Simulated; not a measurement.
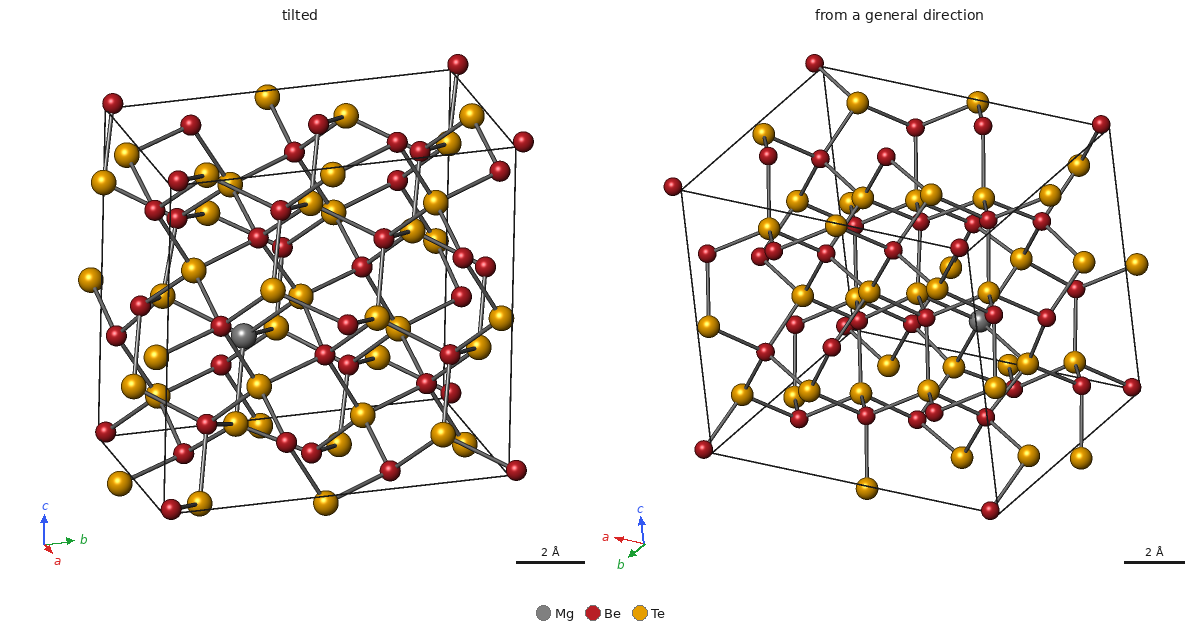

Ball-and-stick representation of a periodic structure, projected slightly off an axis and from a general direction. Atoms at the boundary of the supercell (the box) are drawn once for each face, edge or corner they touch. The host is BeTe, in a cell of 48 sites, and the cell is neutral.

What kind of defect was put in?

Answer. Magnesium on a beryllium site (a substitutional impurity). It is bonded to four Te in a tetrahedral arrangement at about 2.7 Å.

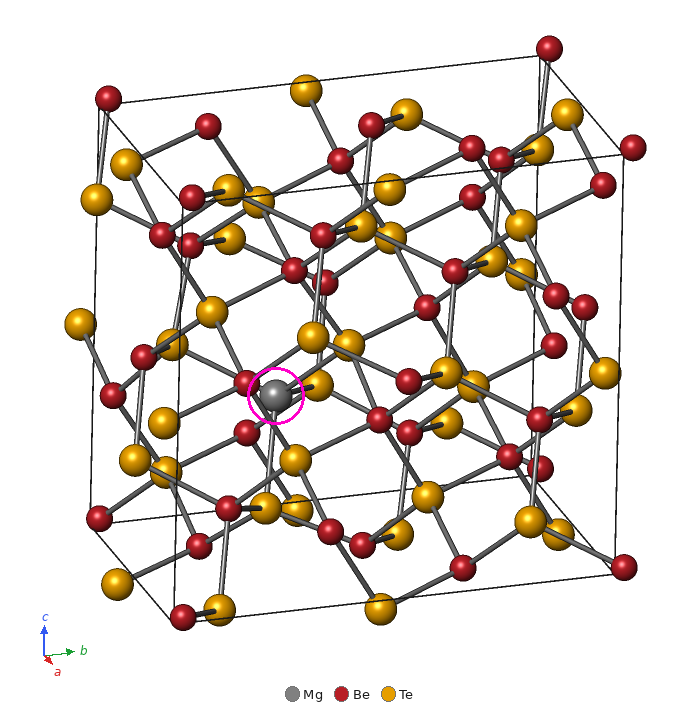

The same cell with a ring at the defect's site.

The atoms were relaxed in the host's cell with DFT PBE, scalar-relativistic, plane waves, PAW.

Timing: the PBE relaxation behind this (48 atoms in its input) took 3.2 min of wall time on 4 threads of Arm Neoverse V1, with a peak memory of 2.8 GiB. The machine was shared, and the program was a development build.
